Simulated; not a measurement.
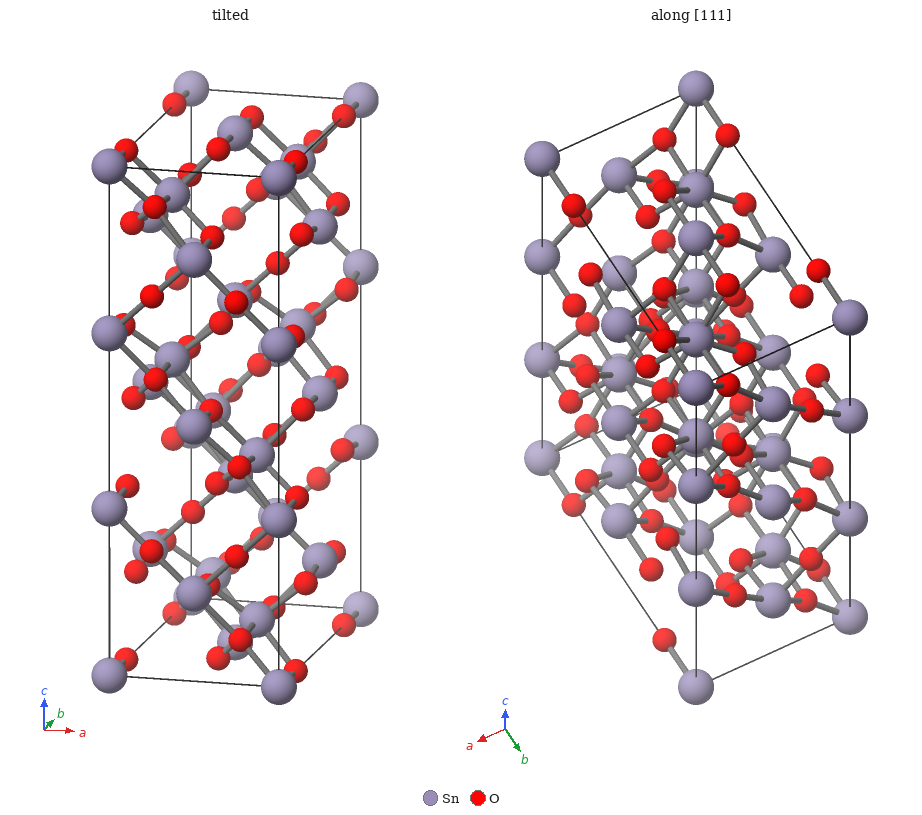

Crystal structure, ball-and-stick style, seen slightly off an axis and along [111]. One conventional unit cell is framed, with atoms on its boundary repeated.

What can be read from this drawing?

The solid is Sn5O12. The lattice is face-centred orthorhombic and the space group F222 (No. 22). There are 68 atoms in the cell: 20 Sn, 48 O. Sn is linked to six O. By contacts within bonding range, the coordination numbers are O 2 to 3 (mean 2.5). The bonds build a three-dimensional framework.

The model was built from a structure listed in the Materials Project. Later steps of the study changed the cell or its atoms. It was set up as input for a calculation with the program.

Cost: the PBEsol path search behind this (17 atoms in its input) lasted 16 min of wall time on 4 threads of Intel Xeon 6975P-C (Granite Rapids), with a peak memory of 7.1 GiB. The host was shared with other jobs. The program was a development build.
